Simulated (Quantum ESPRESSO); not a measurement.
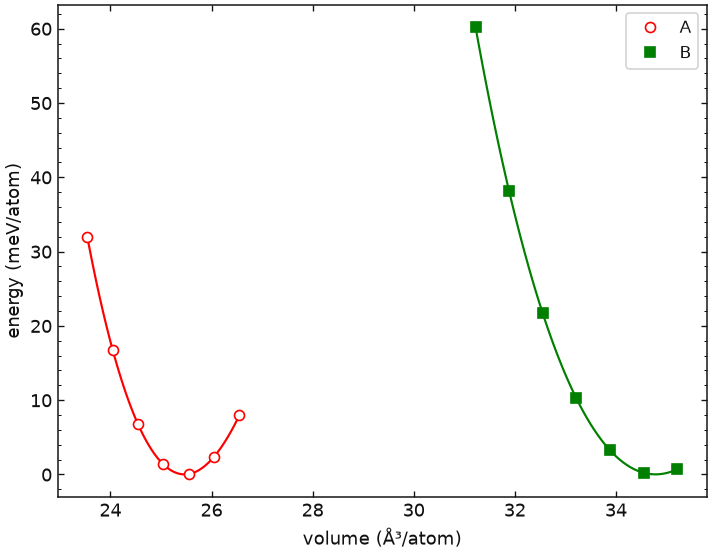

The figure compares two calculations of the energy against volume, each curve from its own zero. The first is for HgTe, space group F-43m (No. 216).

The cell holds 2 atoms.

Computed with Quantum ESPRESSO 7.5: plane-wave DFT, no spin polarisation; energies at scaled volumes of the given cell, shape and fractions fixed, counted from the fit's minimum, third-order Birch-Murnaghan fit. Level: PBEsol.

- k mesh: 7×7×7
- occupations: Fermi–Dirac
- smearing width: 0.05 eV
- potentials: GBRV 1.5 PBEsol
- wave cutoff: 612.3 eV
- density cutoff: 4898 eV

In the second, Te is replaced by S on all its sites, which gives HgS in the same structure. The second calculation uses k mesh 8×8×8.

**Which of A and B is the second calculation, and what did the change do?**

A. The equilibrium volume falls from 34.78 to 25.47 Å³/atom (−27 %) and the bulk modulus rises from 42.3 to 60.2 GPa (+42 %).

For both, limits of the calculation: spin-orbit coupling left out, heavy elements.

V0 and the bulk modulus come from third-order Birch–Murnaghan fits.

Of two timed runs behind this (PBEsol equation of state; inputs of 2 atoms), the shorter took 68 s of wall time and the longer 88 s, on 2 MPI ranks of Arm Neoverse V1 or Arm Neoverse V2. Launch command: `OMP_NUM_THREADS=1 mpirun -n 2 pw.x -nk 2 -in pw.in > pw.out`. The hosts were shared with other jobs.
